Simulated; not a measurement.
System: ScAl₃, space group P4/mmm, 4 atoms in the cell.

Space group P4/mmm (No. 123). a = 4.251 Å, b = 4.251 Å, c = 4.088 Å, α = 90.00°, β = 90.00°, γ = 90.00°
| atom | site | symmetry | x | y | z |
| --- | --- | --- | --- | --- | --- |
| Sc | 1a | 4/mmm | 0.0000 | 0.0000 | 0.0000 |
| Al | 1c | 4/mmm | 0.5000 | 0.5000 | 0.0000 |
| Al | 2e | mmm. | 0.0000 | 0.5000 | 0.5000 |

Level of theory: PBE, built-in PAW, no spin polarisation, no spin-orbit coupling, 5×5×6 k mesh, 420 eV cutoff, Fermi-Dirac smearing of 0.05 eV.

What does the calculation give for the electronic structure? The path is Γ–X–M–Γ–Z–R–A–Z|X–R|M–A.

A metal: 2 bands cross the Fermi level along this path. Bands cross the Fermi level on every line of the path. At A the nearest levels lie 2.81 eV below and 0.72 eV above the Fermi level.

The k mesh is thin for a metal, so its Fermi level is uncertain. The cell is under a strain of +4 % (biaxial). The cell is at −5 GPa in this functional. The cell is a database's computed one.

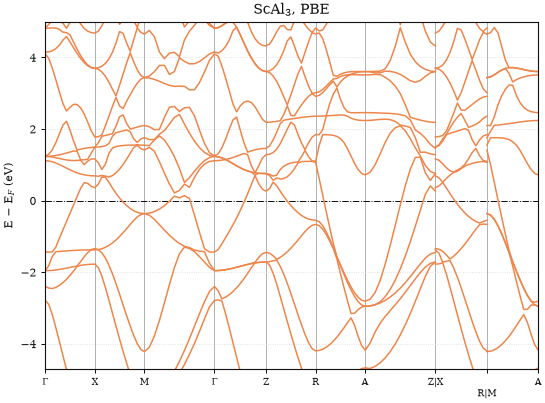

Band structure. Energies are counted from the Fermi level.

Time and hardware: the PBE band structure behind this (4 atoms in its input) took 3 s (wall time) on 2 threads of Arm Neoverse V1, with a peak memory of 0.34 GiB. The command was `dft run input.yaml --threads 2 --pin off --max-ram 5632MiB --backend cpu --events-out ev --progress --plain --runs-dir out`. The host was shared with other jobs. The program was a development build.
